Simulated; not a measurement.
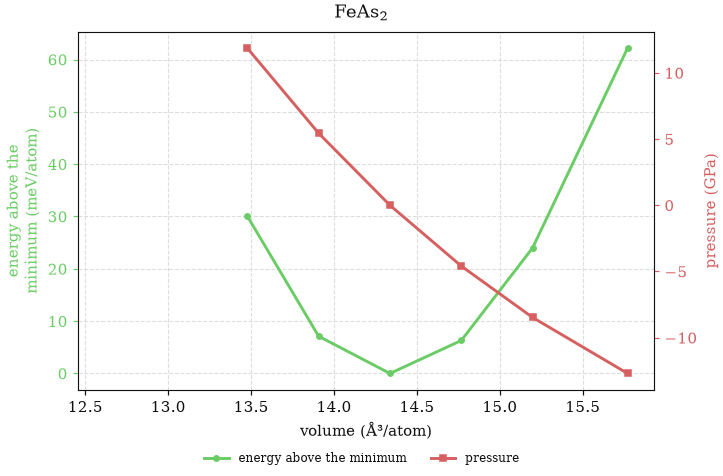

The figure shows the energy above the minimum and pressure against volume for FeAs₂, space group Pnnm (No. 58).

Starting cell:
```
Fe As
1.0
     5.20298    0.00000    0.00000
     0.00000    5.85809    0.00000
     0.00000    0.00000    2.82223
Fe As
2 4
Direct
  0.00000 0.00000 0.00000
  0.50000 0.50000 0.50000
  0.17984 0.36034 0.00000
  0.82016 0.63966 0.00000
  0.67984 0.13966 0.50000
  0.32016 0.86034 0.50000
```

Calculation: third-order Birch-Murnaghan fit to density functional energies at scaled volumes of the given relaxed cell, shape and atoms relaxed at each volume (as far as symmetry leaves them free); energies count from the fitted minimum; plane waves with PAW datasets, Γ-centred k mesh. Level: LDA, no spin polarisation.

```csv
setting,value
wave cutoff,420 eV
k mesh,8×6×12
occupations,Gaussian
smearing width,0.01 eV
```

The points at volume 12.616 Å³/atom and 13.046 Å³/atom are left out of the plot. What values does the calculation give there?

```csv
volume (Å³/atom),energy above the minimum (meV/atom),pressure (GPa)
12.616,136.1,28.54
13.046,71.9,19.50
```

Note: a crossing between the sampled k points may be missed; run without spin, though Fe often carries a moment.

Wall time of the runs with 6 atoms in the input, where recorded: LDA fixed-volume relaxation (7 runs), 2.2 to 3.2 min each; LDA cell relaxation, 3.5 min. They ran on 2 threads of Intel Xeon at 2.5 GHz (Skylake/Cascade Lake). Each time covers all that its run computed. The hosts were shared with other jobs. The program was a development build.
